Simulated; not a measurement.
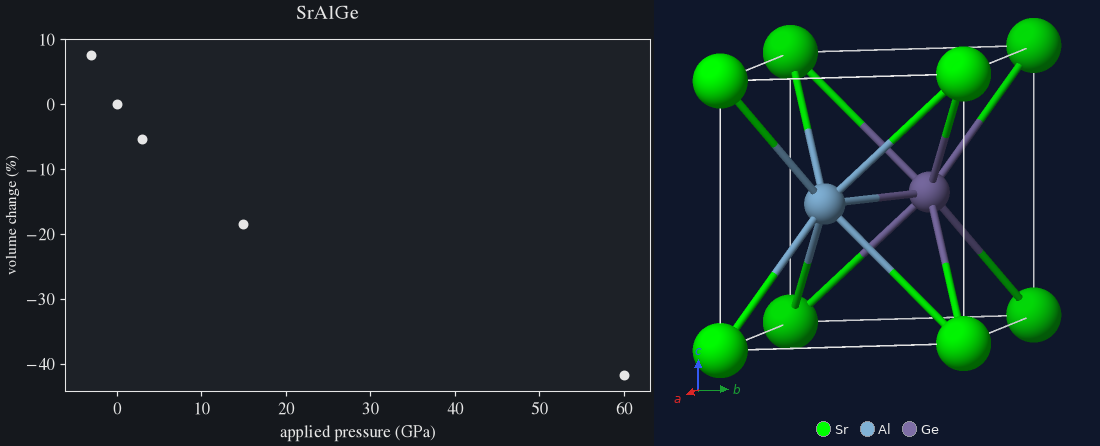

The plot gives the computed volume change against applied pressure for SrAlGe, space group P-6m2 (No. 187). The conventional cell is drawn beside the plot.

Cell as given: a = 4.288 Å, b = 4.288 Å, c = 4.646 Å, α = 90.00°, β = 90.00°, γ = 120.00°; 3 atoms.

Computed with an electronic-structure code: volume, enthalpy and cell of a crystal along a series of hydrostatic pressures at zero temperature, keeping its symmetry; changes are against the given cell; the k mesh follows the cell and the gap; plane waves with PAW datasets, Γ-centred k mesh. Level: PBEsol, no spin polarisation.

| setting | value |
| --- | --- |
| wave cutoff | 420 eV |
| occupations | Gaussian |
| k mesh at zero pressure | 12×12×10 |
| smearing width at zero pressure | 0.1 eV |

The points at applied pressure 8 GPa and 30 GPa are left out of the plot. What values does the calculation give there?

```tsv
applied pressure (GPa)	volume change (%)
8	-11.93
30	-27.80
```

Caveats: far from the equilibrium volume.

Run times: 7 timed runs behind this (inputs of 3 atoms) took 62 s to 3 min of wall time each (median 73 s), on one thread (processor not recorded). Among them: PBEsol cell relaxation, 73 s. The program was a development build.
